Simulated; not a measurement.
Single-point calculation of C$_{7}$HSi$_{6}$ (part 2 of 2)

Continued. System: C$_{7}$HSi$_{6}$ (slab, 28 atoms in the cell). Method: DFT PBE+D3(BJ), scalar-relativistic, plane waves, PAW, no spin polarisation; cutoff 420 eV, 3×3×1 k-mesh, Gaussian smearing of 0.05 eV. The structure derives from an entry of the Crystallography Open Database. It belongs to a series of runs on one base structure; here: the whole at its places in the relaxed adsorbed structure.

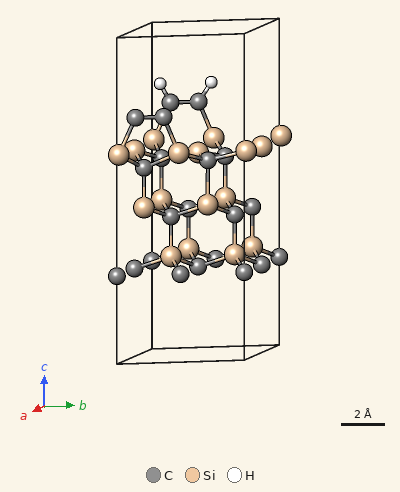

*The input geometry (ball-and-stick view of the cell of the calculation, with the vacuum cut short, seen slightly off an axis).*

Output, continued
```
--- Forces (eV/Å), atoms counted from 1 ---
  atom   1  C     -0.09130614    -0.05272224     2.23644963
  atom   2  C     -0.00847447    -0.00484935     2.09849839
  atom   3  C      0.07802738    -0.03850636     2.16069402
  atom   4  C      0.00575679     0.08697113     2.16073711
  atom   5  Si    -0.01736473    -0.00967219    -3.21958028
  atom   6  Si    -0.01066410    -0.00637265    -3.35175773
  atom   7  Si     0.00630189    -0.05100633    -3.05958794
  atom   8  Si    -0.04144678     0.03095997    -3.05910723
  atom   9  C      0.19476349    -0.16431615     1.04837147
  atom  10  C     -0.04768717     0.25066477     1.04922110
  atom  11  C     -0.04843761    -0.02518926     1.20854387
  atom  12  C     -0.02835948    -0.01586290     0.74222954
  atom  13  Si     0.00424635    -0.00168870    -0.01131260
  atom  14  Si     0.00241992     0.00363059    -0.01671209
  atom  15  Si     0.00482884     0.00432364    -0.01500382
  atom  16  Si    -0.00033648    -0.00097591    -0.00718893
  atom  17  C     -0.01088110    -0.00650243     0.01133944
  atom  18  C     -0.00874417    -0.00685325     0.00288050
  atom  19  C      0.00531664    -0.00965535     0.00116644
  atom  20  C     -0.00611988     0.00793106     0.00110581
  atom  21  Si    -0.00812022    -0.00474855     0.00054697
  atom  22  Si     0.01161735     0.00610074    -0.00169549
  atom  23  Si     0.01361117    -0.01006121    -0.00744216
  atom  24  Si     0.00121377     0.01257747    -0.00259851
  atom  25  C      0.00504179    -0.00988418     0.00224608
  atom  26  C     -0.00548409     0.01941778     0.01082606
  atom  27  H     -0.00166773     0.00128257     0.00594011
  atom  28  H      0.00193134    -0.00499485     0.01146693
  max |Σ_I F_I| component: 2.77e-4 eV/Å
--- Band table (eV; the first three rows and the last of 5) ---
  k-point 0: bands = ["-16.1161", "-15.1933", "-14.2950", "-12.8262", "-12.7031", "-12.6118", "-12.3192", "-11.9856", "-11.9597", "-11.9596", "-10.2661", "-9.9076", "-9.8774", "-9.8641", "-9.3897", "-9.2715", "-8.8116", "-8.4067", "-8.1360", "-8.0339", "-7.9517", "-7.2207", "-6.8433", "-6.8287", "-6.6908", "-5.4462", "-4.7286", "-4.5531", "-4.2991", "-4.0748", "-3.9604", "-3.9378", "-3.8143", "-3.8127", "-3.4996", "-3.1941", "-3.0380", "-2.9567", "-2.9524", "-2.7531", "-2.5896", "-2.1094", "-2.0866", "-1.3909", "-1.3880", "-1.0382", "-1.0313", "-1.0290", "-0.4185", "0.0979", "0.3505", "0.3517", "0.4186", "0.4962", "0.4966", "0.6876", "1.3580", "1.8182", "1.9703", "2.1604", "3.0453", "3.2793", "3.3765", "3.4203", "4.0049", "4.3384", "4.4309", "4.5733", "4.6824", "4.9982", "5.2656", "5.5253", "5.8036", "5.9626", "6.0556", "6.1561", "6.2983", "6.4758", "6.6971", "6.6993", "6.8246"]
  k-point 1: bands = ["-15.7327", "-15.0495", "-14.1421", "-13.9357", "-13.0054", "-12.9181", "-12.8092", "-11.9650", "-11.9329", "-11.8647", "-10.6766", "-10.0640", "-9.8177", "-9.7895", "-8.7796", "-8.4598", "-8.0717", "-7.7695", "-7.6890", "-7.5280", "-7.0702", "-6.8284", "-6.1820", "-6.1614", "-5.6633", "-5.4898", "-5.3909", "-5.2682", "-4.7183", "-4.6485", "-4.4946", "-4.4492", "-4.3646", "-4.0281", "-3.6294", "-3.4726", "-3.3161", "-3.2817", "-3.1269", "-2.9781", "-2.8591", "-2.7499", "-2.6266", "-2.5553", "-2.1287", "-2.0462", "-1.8417", "-1.3103", "-0.7164", "-0.0412", "0.0368", "0.1539", "0.4289", "0.4488", "0.6732", "1.0198", "1.6725", "2.3886", "2.9433", "3.2897", "3.5813", "3.7894", "4.0465", "4.3734", "4.5272", "4.7681", "4.9314", "5.0557", "5.2231", "5.3662", "5.4740", "5.5630", "5.9509", "6.0331", "6.1893", "6.3612", "6.5481", "6.6128", "6.7069", "6.8432", "6.9606"]
  k-point 2: bands = ["-15.7352", "-15.0759", "-14.1502", "-13.8495", "-13.0583", "-12.9108", "-12.7929", "-11.9713", "-11.9507", "-11.8544", "-10.6619", "-10.1239", "-9.8043", "-9.7821", "-8.7191", "-8.2778", "-8.2502", "-7.7804", "-7.6877", "-7.5911", "-7.1138", "-6.8625", "-6.1626", "-6.1303", "-5.8334", "-5.4315", "-5.3769", "-5.2288", "-4.6329", "-4.6186", "-4.5007", "-4.3308", "-4.2767", "-4.0500", "-3.7364", "-3.6072", "-3.2583", "-3.2280", "-3.1490", "-3.0317", "-2.8869", "-2.7447", "-2.5555", "-2.5484", "-2.1620", "-2.0645", "-1.8415", "-1.3114", "-0.7151", "-0.0493", "0.0378", "0.2078", "0.2751", "0.4676", "0.6021", "1.2598", "1.8260", "2.3626", "3.0146", "3.2519", "3.5026", "3.9313", "4.0562", "4.3035", "4.4888", "4.7958", "4.9429", "5.0647", "5.0725", "5.2784", "5.4586", "5.5635", "5.7349", "6.0415", "6.2380", "6.3806", "6.4992", "6.6084", "6.7785", "6.8304", "6.9146"]
  k-point 4: bands = ["-15.7327", "-15.0495", "-14.1422", "-13.9355", "-13.0052", "-12.9184", "-12.8094", "-11.9650", "-11.9328", "-11.8647", "-10.6767", "-10.0640", "-9.8178", "-9.7895", "-8.7796", "-8.4597", "-8.0718", "-7.7690", "-7.6890", "-7.5280", "-7.0704", "-6.8287", "-6.1821", "-6.1617", "-5.6631", "-5.4895", "-5.3908", "-5.2682", "-4.7186", "-4.6482", "-4.4948", "-4.4495", "-4.3647", "-4.0282", "-3.6292", "-3.4732", "-3.3161", "-3.2815", "-3.1267", "-2.9780", "-2.8593", "-2.7499", "-2.6264", "-2.5546", "-2.1286", "-2.0463", "-1.8415", "-1.3103", "-0.7164", "-0.0412", "0.0368", "0.1538", "0.4288", "0.4487", "0.6733", "1.0200", "1.6723", "2.3884", "2.9434", "3.2897", "3.5811", "3.7894", "4.0468", "4.3736", "4.5279", "4.7680", "4.9311", "5.0554", "5.2234", "5.3667", "5.4739", "5.5626", "5.9515", "6.0331", "6.1892", "6.3605", "6.5479", "6.6126", "6.7067", "6.8429", "6.9604"]
```

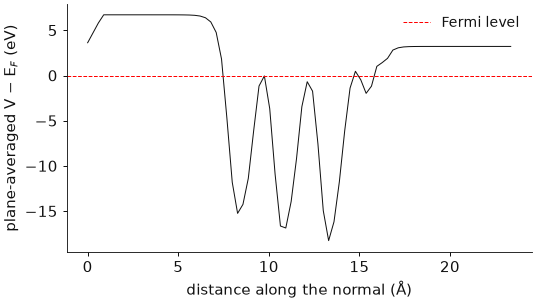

*Plane average of the electrostatic potential energy of an electron across the cell, from the Fermi level.*

The vacuum level lies 3.22 eV above the Fermi level on the upper side and 6.71 eV on the lower.

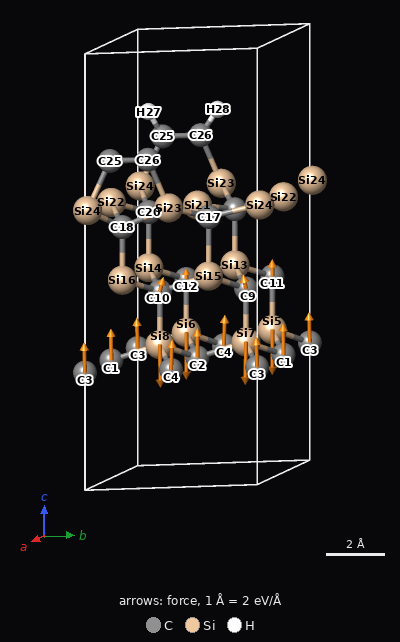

*Forces on the atoms as orange arrows (ball-and-stick view of the cell of the calculation, with the vacuum cut short, seen slightly off an axis; atoms are numbered from 1 in the order of the input); the smallest are left out.*

The largest act on Si6 (3.35 eV/Å); Si5 (3.22 eV/Å); Si7, Si8 (3.06 eV/Å); C1 (2.24 eV/Å), among others. The geometry is not a stationary point of this energy.

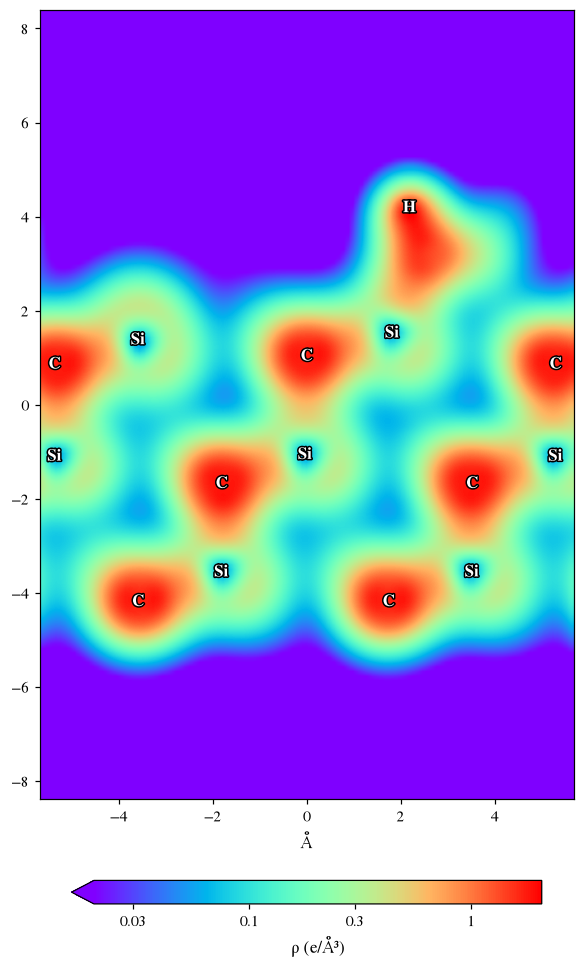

*Valence charge density (pseudo) on the (110) plane of the calculation cell, a cut from vacuum to vacuum.*

Atoms in the plane: C, Si and H. Si–C (1.88 Å): ρ is about 0.89 e/Å³ halfway. Si–C (1.88 Å): ρ is about 0.89 e/Å³ halfway. Si–C (1.96 Å): ρ is about 0.74 e/Å³ halfway. Si–C (2.09 Å): ρ at the midpoint is about 0.61 e/Å³. The density dies away to nearly zero in the vacuum. The plotted fields are those of the smooth pseudo-waves, so they aren't physical inside the PAW spheres.

Key numbers

| quantity | value |
| --- | --- |
| outcome | converged |
| electrons treated | 106 |
| free energy | −11171.3470 eV |
| work function, top face | 3.22 eV |
| work function, bottom face | 6.71 eV |
| Fermi energy | 0.428 eV |
| gap on the k-point mesh | none (metallic) |
| work function (upper face) | 3.22 eV |
| largest force (length of the vector) | 3.352 eV/Å |
| hardware | 2 threads of Arm Neoverse V1, 24 GiB of memory available, shared host |
| wall time | 28 s (CPU time 56 s) |
| peak memory | 1.1 GiB |
